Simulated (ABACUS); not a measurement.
## A series of single points on Sr

System: Sr (P6₃/mmc, 2 atoms in the cell).
Method: Kohn-Sham DFT of a periodic cell, PBE, PseudoDojo NC SR 0.4.1 PBE standard, no spin polarisation (ABACUS 3.10.1).

The 7 runs differ only in the geometry, by an even scaling of the cell at fixed fractional positions. The structure derives from an entry of the Crystallography Open Database.

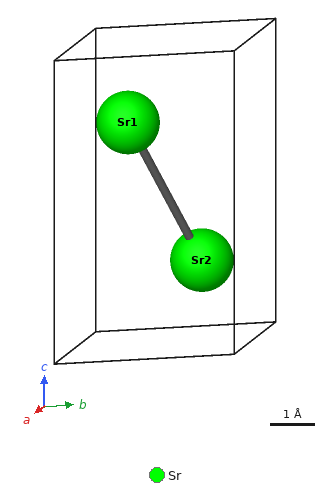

Figure 1. The structure of run 4 (ball-and-stick view of the cell of the calculation, seen slightly off an axis; atoms are numbered from 1 in the order of the input).

## Input file of run 4
```
INPUT_PARAMETERS
suffix              Sr
calculation         scf
basis_type          pw
pseudo_dir          ./
symmetry            1
dft_functional      pbe
ecutwfc             68
pseudo_rcut         10
nspin               1
nbands              14
ks_solver           dav
smearing_method     fd
smearing_sigma      0.00367493
scf_thr             1e-08
scf_nmax            100
mixing_type         broyden
mixing_beta         0.7
cal_force           1
cal_stress          1
kpar                4
```

## File STRU of run 4
```
ATOMIC_SPECIES
Sr 87.6200 Sr.upf

LATTICE_CONSTANT
1.8897261246

LATTICE_VECTORS
4.3100000000 0.0000000000 0.0000000000
-2.1550000000 3.7325694903 0.0000000000
0.0000000000 0.0000000000 7.0500000000

ATOMIC_POSITIONS
Direct

Sr
0.0
2
0.6666666667 0.3333333333 0.7500000000 1 1 1
0.3333333333 0.6666666667 0.2500000000 1 1 1
```

## File KPT of run 4
```
K_POINTS
0
Gamma
7 7 4 0 0 0
```

Command:
```bash
OMP_NUM_THREADS=1 mpirun -np 4 abacus > log
```

Run 3 differs from it as follows:
```diff
-4.3100000000 0.0000000000 0.0000000000
--2.1550000000 3.7325694903 0.0000000000
-0.0000000000 0.0000000000 7.0500000000
+4.2810729539 0.0000000000 0.0000000000
+-2.1405364770 3.7075179335 0.0000000000
+0.0000000000 0.0000000000 7.0026831381
```

## Results, with one run withheld

| run | volume per atom (Å³) | free energy per atom, from the lowest run given (meV) | pressure (GPa) |
| --- | --- | --- | --- |
| 1 | 53.306 | 2.26 | 0.44 |
| 2 | 54.440 | 0.00 | 0.19 |
| 3 | 55.574 | ? | ? |
| 4 | 56.708 | 0.55 | −0.27 |
| 5 | 57.842 | 3.13 | −0.47 |
| 6 | 58.976 | 7.10 | −0.66 |
| 7 | 60.110 | 12.35 | −0.83 |

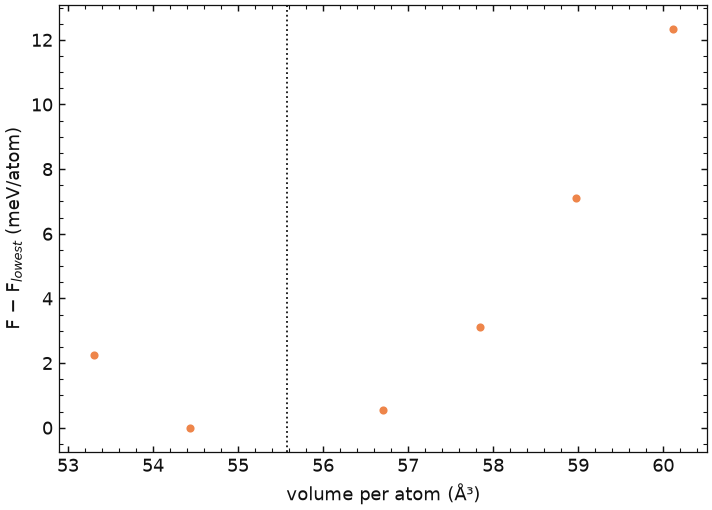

Figure 2. Free energy per atom of the runs given; the dotted line marks run 3.

What should run 3 give?

A cubic polynomial in V^(−2/3) (the Birch–Murnaghan form), fitted to the 6 runs given, misses them by under 0.01 meV per atom. With x = V^(−2/3) − 0.06767 Å⁻², it reads F = 0.72028 − 2198.4 x + 9.5629e+05 x² − 9.2854e+06 x³ (meV per atom). At run 3 it gives −0.53 meV per atom, and the run itself gives −0.53. The slope of the fit gives a pressure −dF/dV of −0.04 GPa there, and the run prints −0.05 GPa. The fit has its minimum at 55.366 Å³ per atom, where V d²F/dV² gives 11.3 GPa. Cell shape and fractional positions are held, so this is the stiffness under even scaling; the relaxed bulk modulus wasn't computed.

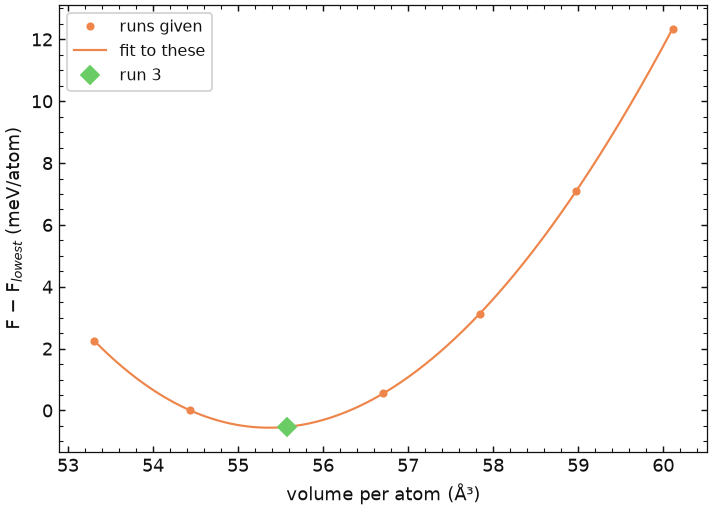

Figure 3. The fit and the withheld run.

## Some lines of the output (run 3)
```
[...]
                          Volume (Bohr^3) = 750.062
                             Volume (A^3) = 111.148
 E_Fermi        0.3757549128         5.1124078650
 E_Fermi        0.3750200145         5.1024090613
 E_Fermi        0.3747252596         5.0983987150
 E_Fermi        0.3747287554         5.0984462780
 E_Fermi        0.3747206463         5.0983359476
 E_KS(sigma->0) -136.9336436089      -1863.0778009817
 E_Fermi        0.3747221356         5.0983562105
 final etot is -1863.0918831 eV
 EFERMI = 5.0983562105 eV
 TOTAL-PRESSURE: -0.468352 KBAR
 !FINAL_ETOT_IS -1863.0918831033789047 eV
```

Timing: 7 timed runs behind this (PBE equation of state; inputs of 2 atoms) needed 10 to 14 s of wall time each (median 11 s), on 4 MPI ranks of Intel Xeon Platinum 8488C (Sapphire Rapids). The hosts were shared, so the times are rough.
